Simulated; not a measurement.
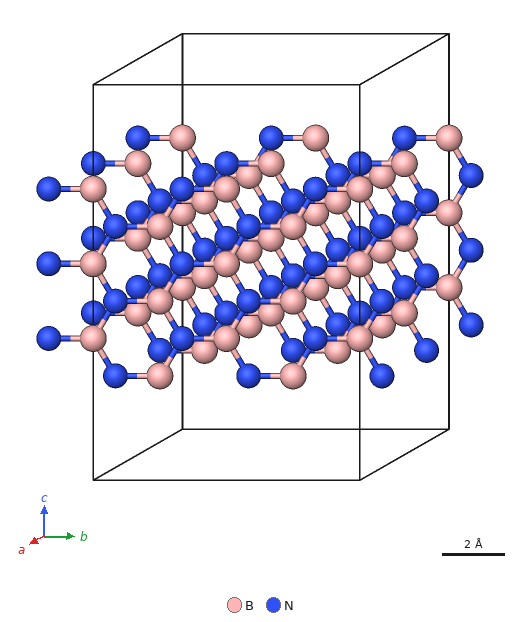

The input geometry (ball-and-stick view of the 2 × 2 repeat of the cell, with the vacuum cut short, seen slightly off an axis; bonded neighbours outside the cell are drawn too). An atom can appear more than once, as a periodic image. Near neighbours in the periodic cell (some may lie outside the picture): B has 2 N at 1.45 Å; N has 2 B at 1.45 Å; B has 3 N at 1.45 Å; N has 3 B at 1.45 Å.

# Run report: BN, geometry relaxation (part 1 of 3)

BN (slab, 12 atoms in the cell), computed with DFT PBEsol, scalar-relativistic, plane waves, PAW, no spin polarisation.

The structure derives from a Materials Project entry. The input holds or restrains some coordinates. It belongs to a series of runs on one base structure; here: clean slab, lower half held.

## Output
```
Engine: dft, x86_64-unknown-linux-gnu
Pseudopotentials: kind: paw
Pseudopotential: B, paw, valence charge 3, recommended cutoff 420 eV (normal), B.paw
Pseudopotential: N, paw, valence charge 5, recommended cutoff 420 eV (normal), N.paw
Functional definition: PBEsol
  exchange = pbesol_x
  correlation = pbesol_c
Crystal: 12 atoms, lattice volume = 351.251 Å³
Basis set: ecut = 420 eV, 6899 PW (Γ), exchange–correlation on 54×60×320 points (8 copies of the dense FFT grid, shifted against one another)
Bands: 36, of which v1, the nominal top of the filled ones, is band 24 counted from 1 (23 counted from 0)
Symmetry: 1 space group operations
k-points: 29 of 56 (time reversal used)
Non-local potential: B, projectors of the file, l = 0: 2, l = 1: 2, l = 2: 1
Non-local potential: N, projectors of the file, l = 0: 2, l = 1: 2, l = 2: 1
PAW form: soft (Blöchl's): semilocal exchange-correlation on the pseudo side does not see the compensation charge
PAW frozen core: B, regenerated for the run's functional, and the local potential with it (the file was generated under x = pbe(κ = 0.804, μ = 0.2195149727645171), c = pbe(β = 0.06672455060314922))
PAW frozen core: N, regenerated for the run's functional, and the local potential with it (the file was generated under x = pbe(κ = 0.804, μ = 0.2195149727645171), c = pbe(β = 0.06672455060314922))
PAW one-centre angular grid: B, 110 points (default); XC on 64 Gauss nodes
PAW one-centre angular grid: N, 110 points (default); XC on 64 Gauss nodes
Initial density: superposition of atomic densities (neutral atoms: chi_scale 0, normalization atom), corrected by the library's trained network
Initial wavefunctions: pseudopotential atomic-orbital guess
Functional: x = pbesol(κ = 0.804, μ = 0.12345679012345678), c = pbesol(β = 0.046)
SCF iter   1: F=—  HF=-3193.105771 eV  |F-HF|=—  |Δ(HF+E_count)|=         —  Δρ=7.25e-3  dr2=1.48e-1  ethr=1.77e-3  p=0.000 e·Å  D=2.72e-14 V/Å  ΔV_dip=-0.00 eV  dr2_dipole=8.08e-9  V_vac-E_F(+/−)=5.20/5.20 eV  ⟨swp⟩=7.8  Hψ=5764  notcnv=0  defer=62
efield: sawtooth ramp at fractional position 0.9800 (placed from the atoms, in the widest stretch of the axis that holds none; the zero of the levels goes with the place), width 0.0400; the density the first Hamiltonian is built on has a dipole p = 0.000 e·Å; the dipole correction subtracts the counter field D = 2.72e-14 V/Å, which shifts the + side's vacuum level by -0.00 eV against the − side's; the planar-averaged density in the ramp window peaks in size at 4.1e-6 e/Å³
preconditioner: auto → Resta (q_TF=auto, 1.958 Å⁻¹)  ε∞=2.2  [insulator: Δε(μ)=1.007 eV  Ē_g=12.703 eV  σ=0.050 eV  W_gap=1.00  n_scr=48 (ndim 8)  ℏωp=13.7 eV  f_vac=0.598  D(μ)=0.00/eV (n_scr^D=0)  ε∞_Penn≈2.2  vacuum switching on, ρ_ref=1.2e-2 e/Å³]
SCF iter   2: F=—  HF=-3193.081871 eV  |F-HF|=—  |Δ(HF+E_count)|=   2.39e-2  Δρ=2.76e-3  dr2=2.75e-2  ethr=3.08e-4  p=0.000 e·Å  D=2.28e-5 V/Å  ΔV_dip=-0.00 eV  dr2_dipole=1.52e-8  V_vac-E_F(+/−)=5.41/5.41 eV  ⟨swp⟩=2.1  Hψ=1956  notcnv=0  defer=198
SCF iter   3: F=—  HF=-3193.081701 eV  |F-HF|=—  |Δ(HF+E_count)|=   1.70e-4  Δρ=1.71e-3  dr2=8.38e-3  ethr=5.73e-5  p=-0.000 e·Å  D=-3.86e-6 V/Å  ΔV_dip=0.00 eV  dr2_dipole=6.28e-10  V_vac-E_F(+/−)=5.43/5.43 eV  ⟨swp⟩=2.0  Hψ=1557  notcnv=0  defer=198
SCF iter   4: F=—  HF=-3193.082298 eV  |F-HF|=—  |Δ(HF+E_count)|=   5.97e-4  Δρ=6.66e-4  dr2=1.24e-3  ethr=1.75e-5  p=-0.000 e·Å  D=-3.84e-6 V/Å  ΔV_dip=0.00 eV  dr2_dipole=5.39e-10  V_vac-E_F(+/−)=5.48/5.48 eV  ⟨swp⟩=2.6  Hψ=1265  notcnv=0  defer=198
SCF iter   5: F=—  HF=-3193.082638 eV  |F-HF|=—  |Δ(HF+E_count)|=   3.40e-4  Δρ=1.98e-4  dr2=1.31e-4  ethr=2.59e-6  p=0.000 e·Å  D=1.81e-6 V/Å  ΔV_dip=-0.00 eV  dr2_dipole=7.89e-11  V_vac-E_F(+/−)=5.52/5.52 eV  ⟨swp⟩=2.4  Hψ=1383  notcnv=0  defer=198
SCF iter   6: F=-3193.082712 eV  HF=-3193.082704 eV  |F-HF|=8.26e-6  |Δ(HF+E_count)|=   6.59e-5  Δρ=5.58e-5  dr2=1.03e-5  ethr=4.69e-8  p=-0.000 e·Å  D=-3.86e-7 V/Å  ΔV_dip=0.00 eV  dr2_dipole=5.24e-12  V_vac-E_F(+/−)=5.53/5.53 eV  ⟨swp⟩=20.9  Hψ=11471  notcnv=0
SCF 1 converged in 6 iterations: F = -3193.082712 eV  dr2 = 1.03e-5
  greatest PAW one-centre occupation: 0.796 electrons in one spin orbital (limit 2), on the N atom at site 3 (counted from 0), in its partial waves of l = 0
relax step   1: F+E_penalty+E_count = -3193.08271196 eV  Δ(F+E_penalty+E_count) = +0.000e0 eV  max|allowed force component| = 5.896e0 eV/Å  Δτ_max = 0.0000 Å  (6 SCF iters, dr2 threshold 2.25e-5 eV, accepted)
Initial density: handed on by an earlier stage of this run
Initial wavefunctions: those handed on with the density
iter 1 solved again at ethr=5.48e-4 eV; its pass at ethr=3.10e-3 eV (dr2=2.63e-1 eV) is discarded
SCF iter   1: F=—  HF=-3194.011182 eV  |F-HF|=—  |Δ(HF+E_count)|=         —  Δρ=9.34e-3  dr2=2.63e-1  ethr=5.48e-4  p=-0.000 e·Å  D=-3.83e-7 V/Å  ΔV_dip=0.00 eV  dr2_dipole=6.84e-4  V_vac-E_F(+/−)=5.56/5.56 eV  ⟨swp⟩=1.2  Hψ=4516  notcnv=0  defer=185
efield: sawtooth ramp at fractional position 0.9800 (handed on by an earlier solve), width 0.0400; the density the first Hamiltonian is built on has a dipole p = -0.000 e·Å; the dipole correction subtracts the counter field D = -3.83e-7 V/Å, which shifts the + side's vacuum level by +0.00 eV against the − side's; the planar-averaged density in the ramp window peaks in size at 1.2e-7 e/Å³
preconditioner: auto → Resta (q_TF=auto, 1.958 Å⁻¹)  ε∞=2.1  [insulator: Δε(μ)=1.199 eV  Ē_g=13.059 eV  σ=0.050 eV  W_gap=1.00  n_scr=48 (ndim 8)  ℏωp=13.7 eV  f_vac=0.602  D(μ)=0.00/eV (n_scr^D=0)  ε∞_Penn≈2.1  vacuum switching on, ρ_ref=1.2e-2 e/Å³]
SCF iter   2: F=—  HF=-3193.970755 eV  |F-HF|=—  |Δ(HF+E_count)|=   4.04e-2  Δρ=5.11e-3  dr2=7.66e-2  ethr=5.48e-4  p=-0.014 e·Å  D=-6.98e-3 V/Å  ΔV_dip=0.16 eV  dr2_dipole=2.44e-4  V_vac-E_F(+/−)=5.69/5.53 eV  ⟨swp⟩=3.0  Hψ=1631  notcnv=0  defer=185
SCF iter   3: F=—  HF=-3193.959027 eV  |F-HF|=—  |Δ(HF+E_count)|=   1.17e-2  Δρ=2.11e-3  dr2=7.82e-3  ethr=1.60e-4  p=-0.009 e·Å  D=-4.46e-3 V/Å  ΔV_dip=0.10 eV  dr2_dipole=6.39e-5  V_vac-E_F(+/−)=5.66/5.56 eV  ⟨swp⟩=2.7  Hψ=2004  notcnv=0  defer=190
SCF iter   4: F=—  HF=-3193.960156 eV  |F-HF|=—  |Δ(HF+E_count)|=   1.13e-3  Δρ=5.25e-4  dr2=7.10e-4  ethr=1.63e-5  p=-0.016 e·Å  D=-8.15e-3 V/Å  ΔV_dip=0.19 eV  dr2_dipole=2.70e-7  V_vac-E_F(+/−)=5.75/5.56 eV  ⟨swp⟩=2.0  Hψ=1487  notcnv=0  defer=190
SCF iter   5: F=—  HF=-3193.960351 eV  |F-HF|=—  |Δ(HF+E_count)|=   1.95e-4  Δρ=1.40e-4  dr2=8.64e-5  ethr=1.48e-6  p=-0.017 e·Å  D=-8.53e-3 V/Å  ΔV_dip=0.20 eV  dr2_dipole=2.57e-6  V_vac-E_F(+/−)=5.76/5.56 eV  ⟨swp⟩=2.0  Hψ=1379  notcnv=0  defer=190
SCF iter   6: F=-3193.960364 eV  HF=-3193.960367 eV  |F-HF|=2.68e-6  |Δ(HF+E_count)|=   1.57e-5  Δρ=5.79e-5  dr2=1.21e-5  ethr=1.80e-7  p=-0.018 e·Å  D=-9.09e-3 V/Å  ΔV_dip=0.21 eV  dr2_dipole=5.94e-8  V_vac-E_F(+/−)=5.77/5.56 eV  ⟨swp⟩=21.2  Hψ=12114  notcnv=0
SCF 2 converged in 6 iterations: F = -3193.960364 eV  dr2 = 1.21e-5
  greatest PAW one-centre occupation: 0.797 electrons in one spin orbital (limit 2), on the N atom at site 9 (counted from 0), in its partial waves of l = 0
relax step   2: F+E_penalty+E_count = -3193.96036418 eV  Δ(F+E_penalty+E_count) = -8.777e-1 eV  max|allowed force component| = 3.018e0 eV/Å  Δτ_max = 0.1698 Å  (6 SCF iters, dr2 threshold 1.00e-4 eV, accepted)
iter 1 solved again at ethr=6.35e-4 eV; its pass at ethr=3.10e-3 eV (dr2=3.05e-1 eV) is discarded
SCF iter   1: F=—  HF=-3194.320446 eV  |F-HF|=—  |Δ(HF+E_count)|=         —  Δρ=1.01e-2  dr2=3.08e-1  ethr=6.35e-4  p=-0.018 e·Å  D=-9.09e-3 V/Å  ΔV_dip=0.21 eV  dr2_dipole=8.29e-3  V_vac-E_F(+/−)=5.79/5.57 eV  ⟨swp⟩=1.8  Hψ=5221  notcnv=0  defer=157
efield: sawtooth ramp at fractional position 0.9800 (handed on by an earlier solve), width 0.0400; the density the first Hamiltonian is built on has a dipole p = -0.018 e·Å; the dipole correction subtracts the counter field D = -9.09e-3 V/Å, which shifts the + side's vacuum level by +0.21 eV against the − side's; the planar-averaged density in the ramp window peaks in size at 1.4e-7 e/Å³
preconditioner: auto → Resta (q_TF=auto, 1.958 Å⁻¹)  ε∞=2.1  [insulator: Δε(μ)=1.208 eV  Ē_g=13.322 eV  σ=0.050 eV  W_gap=1.00  n_scr=48 (ndim 8)  ℏωp=13.7 eV  f_vac=0.608  D(μ)=0.00/eV (n_scr^D=0)  ε∞_Penn≈2.1  vacuum switching on, ρ_ref=1.3e-2 e/Å³]
SCF iter   2: F=—  HF=-3194.271353 eV  |F-HF|=—  |Δ(HF+E_count)|=   4.91e-2  Δρ=4.67e-3  dr2=5.82e-2  ethr=6.35e-4  p=-0.065 e·Å  D=-3.33e-2 V/Å  ΔV_dip=0.77 eV  dr2_dipole=1.67e-3  V_vac-E_F(+/−)=6.32/5.55 eV  ⟨swp⟩=3.0  Hψ=1692  notcnv=0  defer=157
SCF iter   3: F=—  HF=-3194.267404 eV  |F-HF|=—  |Δ(HF+E_count)|=   3.95e-3  Δρ=2.19e-3  dr2=1.01e-2  ethr=1.21e-4  p=-0.047 e·Å  D=-2.41e-2 V/Å  ΔV_dip=0.56 eV  dr2_dipole=2.46e-4  V_vac-E_F(+/−)=6.13/5.57 eV  ⟨swp⟩=2.9  Hψ=2036  notcnv=0  defer=185
SCF iter   4: F=—  HF=-3194.269781 eV  |F-HF|=—  |Δ(HF+E_count)|=   2.38e-3  Δρ=1.01e-3  dr2=2.55e-3  ethr=2.10e-5  p=-0.054 e·Å  D=-2.77e-2 V/Å  ΔV_dip=0.64 eV  dr2_dipole=2.23e-5  V_vac-E_F(+/−)=6.21/5.57 eV  ⟨swp⟩=2.4  Hψ=1295  notcnv=0  defer=185
SCF iter   5: F=—  HF=-3194.270347 eV  |F-HF|=—  |Δ(HF+E_count)|=   5.65e-4  Δρ=2.74e-4  dr2=2.07e-4  ethr=5.32e-6  p=-0.057 e·Å  D=-2.94e-2 V/Å  ΔV_dip=0.68 eV  dr2_dipole=1.39e-6  V_vac-E_F(+/−)=6.25/5.57 eV  ⟨swp⟩=2.0  Hψ=1393  notcnv=0  defer=185
SCF iter   6: F=-3194.270417 eV  HF=-3194.270425 eV  |F-HF|=8.48e-6  |Δ(HF+E_count)|=   7.88e-5  Δρ=8.00e-5  dr2=2.46e-5  ethr=2.08e-7  p=-0.058 e·Å  D=-2.99e-2 V/Å  ΔV_dip=0.70 eV  dr2_dipole=1.60e-9  V_vac-E_F(+/−)=6.26/5.57 eV  ⟨swp⟩=20.7  Hψ=11779  notcnv=0
SCF 3 converged in 6 iterations: F = -3194.270417 eV  dr2 = 2.46e-5
  greatest PAW one-centre occupation: 0.809 electrons in one spin orbital (limit 2), on the N atom at site 11 (counted from 0), in its partial waves of l = 0
relax step   3: F+E_penalty+E_count = -3194.27041699 eV  Δ(F+E_penalty+E_count) = -3.101e-1 eV  max|allowed force component| = 2.232e0 eV/Å  Δτ_max = 0.1965 Å  (6 SCF iters, dr2 threshold 1.00e-4 eV, accepted)
SCF iter   1: F=—  HF=-3194.376440 eV  |F-HF|=—  |Δ(HF+E_count)|=         —  Δρ=4.35e-3  dr2=5.87e-2  ethr=1.09e-3  p=-0.058 e·Å  D=-2.99e-2 V/Å  ΔV_dip=0.70 eV  dr2_dipole=1.31e-5  V_vac-E_F(+/−)=6.25/5.55 eV  ⟨swp⟩=3.3  Hψ=2530  notcnv=0  defer=183
efield: sawtooth ramp at fractional position 0.9800 (handed on by an earlier solve), width 0.0400; the density the first Hamiltonian is built on has a dipole p = -0.058 e·Å; the dipole correction subtracts the counter field D = -2.99e-2 V/Å, which shifts the + side's vacuum level by +0.70 eV against the − side's; the planar-averaged density in the ramp window peaks in size at 2.5e-7 e/Å³
preconditioner: auto → Resta (q_TF=auto, 1.958 Å⁻¹)  ε∞=2.1  [insulator: Δε(μ)=1.168 eV  Ē_g=13.285 eV  σ=0.050 eV  W_gap=1.00  n_scr=48 (ndim 8)  ℏωp=13.7 eV  f_vac=0.606  D(μ)=0.00/eV (n_scr^D=0)  ε∞_Penn≈2.1  vacuum switching on, ρ_ref=1.3e-2 e/Å³]
SCF iter   2: F=—  HF=-3194.358704 eV  |F-HF|=—  |Δ(HF+E_count)|=   1.77e-2  Δρ=1.68e-3  dr2=6.04e-3  ethr=1.22e-4  p=-0.062 e·Å  D=-3.17e-2 V/Å  ΔV_dip=0.74 eV  dr2_dipole=1.89e-4  V_vac-E_F(+/−)=6.30/5.56 eV  ⟨swp⟩=2.3  Hψ=1915  notcnv=0  defer=189
SCF iter   3: F=—  HF=-3194.358011 eV  |F-HF|=—  |Δ(HF+E_count)|=   6.92e-4  Δρ=5.99e-4  dr2=9.12e-4  ethr=1.26e-5  p=-0.072 e·Å  D=-3.73e-2 V/Å  ΔV_dip=0.87 eV  dr2_dipole=2.52e-5  V_vac-E_F(+/−)=6.43/5.56 eV  ⟨swp⟩=2.0  Hψ=1405  notcnv=0  defer=189
SCF iter   4: F=—  HF=-3194.357996 eV  |F-HF|=—  |Δ(HF+E_count)|=   1.50e-5  Δρ=2.44e-4  dr2=1.66e-4  ethr=1.90e-6  p=-0.070 e·Å  D=-3.63e-2 V/Å  ΔV_dip=0.84 eV  dr2_dipole=4.60e-6  V_vac-E_F(+/−)=6.41/5.56 eV  ⟨swp⟩=2.0  Hψ=1526  notcnv=0  defer=189
SCF iter   5: F=—  HF=-3194.358018 eV  |F-HF|=—  |Δ(HF+E_count)|=   2.22e-5  Δρ=1.25e-4  dr2=6.50e-5  ethr=2.08e-7  p=-0.071 e·Å  D=-3.68e-2 V/Å  ΔV_dip=0.86 eV  dr2_dipole=9.49e-8  V_vac-E_F(+/−)=6.42/5.56 eV  ⟨swp⟩=20.8  Hψ=11158  notcnv=0
SCF iter   6: F=-3194.358012 eV  HF=-3194.358013 eV  |F-HF|=8.19e-7  |Δ(HF+E_count)|=   5.58e-6  Δρ=3.08e-5  dr2=3.87e-6  ethr=1.35e-7  p=-0.071 e·Å  D=-3.68e-2 V/Å  ΔV_dip=0.86 eV  dr2_dipole=9.95e-9  V_vac-E_F(+/−)=6.42/5.56 eV  ⟨swp⟩=14.6  Hψ=10319  notcnv=0
SCF 4 converged in 6 iterations: F = -3194.358012 eV  dr2 = 3.87e-6
  greatest PAW one-centre occupation: 0.806 electrons in one spin orbital (limit 2), on the N atom at site 11 (counted from 0), in its partial waves of l = 0
relax step   4: F+E_penalty+E_count = -3194.35801204 eV  Δ(F+E_penalty+E_count) = -8.760e-2 eV  max|allowed force component| = 3.439e-1 eV/Å  Δτ_max = 0.0549 Å  (6 SCF iters, dr2 threshold 1.00e-4 eV, accepted)
```

Timing: a run of the PBEsol relaxation behind this (12 atoms in its input) needed 2 min of wall time on one thread of Intel Xeon 6975P-C (Granite Rapids), with a peak memory of 0.68 GiB. Launch command: `dft run input.yaml --threads 1 --pin off --max-ram 2560MiB --backend cpu --events-out ev --progress --plain --runs-dir out`. The host was shared, so the time is rough. The program was a development build.
